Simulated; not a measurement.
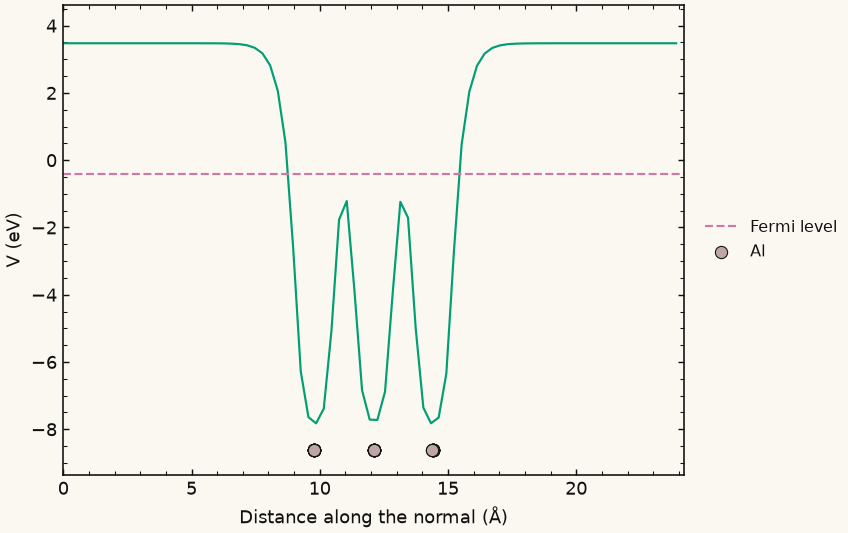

Describe the figure.

Plane-averaged electrostatic potential energy of an electron across the slab; circles at the bottom mark the heights of the atoms. System: a (111) slab cut from Al (Fm-3m), 48 atoms in the cell, the slab at its places in the relaxed adsorbed structure. Method: DFT PBE, scalar-relativistic, plane waves, PAW, no spin polarisation, 2×2×1 k mesh, 420 eV cutoff, Gaussian smearing of 0.1 eV.

The work function is 3.89 eV, the same on both faces. The two vacuum levels agree, so the slab has no net dipole along its normal. The outermost atoms are 4.6 Å apart, which leaves 19.6 Å of vacuum in a cell 24.2 Å high.

Cost: the PBE single point behind this (48 atoms in its input) took 78 s of wall time on 4 threads of Intel Xeon at 2.5 GHz (Skylake/Cascade Lake), with a peak memory of 5.6 GiB. The host was shared, and the program was a development build.
